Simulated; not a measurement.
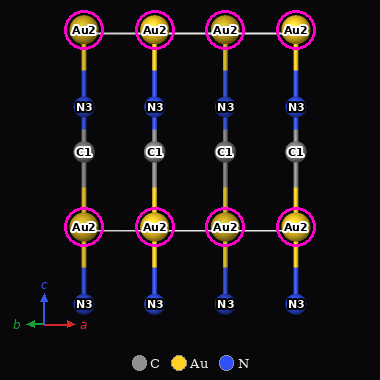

The system is AuCN (P6mm, No. 183; 3 atoms in the cell); the picture shows the reference structure. 
- Atom Au2 is moved over a plane while all other atoms and the cell stay fixed (its periodic images move with it) (x along [1 0 0], y along [1 2 0], z along [0 0 1] of the conventional cell).
- The first coordinate is: shift of Au2 along x; the second: shift of Au2 along z.
- Grid: 5 × 5 points; 11 points were computed and 8 follow by symmetry. At 6 points there is no value.
- All energies are given in eV per cell relative to the lowest grid point.
- The reference cell is the one listed in the database, not relaxed at this level.
- The calculation used DFT LDA, scalar-relativistic, plane waves, PAW. Settings: cutoff 420 eV, k-mesh 9×9×6 in the order of the run's cell vectors, gaussian smearing 0.05 eV, no spin polarisation.

Its coordinates:

```yaml
crystal:
  lattice:
    - [3.66158, 0.00000, 0.00000]
    - [-1.83079, 3.17102, 0.00000]
    - [0.00000, 0.00000, 5.11346]
  atoms:
    - { symbol: C, position: [0.00000, 0.00000, 0.39928] }
    - { symbol: Au, position: [0.00000, 0.00000, 0.01914] }
    - { symbol: N, position: [0.00000, 0.00000, 0.62758] }
```

Range: shift of Au2 along x from −0.30 to 0.30 Å; shift of Au2 along z from −0.30 to 0.30 Å.

Question: What landscape does the calculation give?

Answer: The lowest grid point is at shift of Au2 along x = 0.00 Å, shift of Au2 along z = 0.00 Å. The highest grid point, shift of Au2 along x = −0.30 Å, shift of Au2 along z = 0.30 Å, lies 1.55 eV above the lowest.

```tsv
shift of Au2 along z ↓, shift of Au2 along x →	−0.30	−0.15	0.00	0.15	0.30
0.30	1.55	1.54	1.54	1.54	1.55
0.15	0.53	–	–	–	0.53
0.00	0.27	0.07	0.00	0.07	0.27
−0.15	0.54	–	–	–	0.54
−0.30	1.44	1.36	1.33	1.36	1.44
```

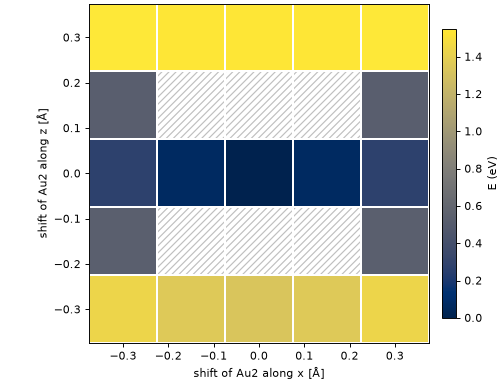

Drawn: one coloured cell a grid point, hatched blanks where no value was computed.
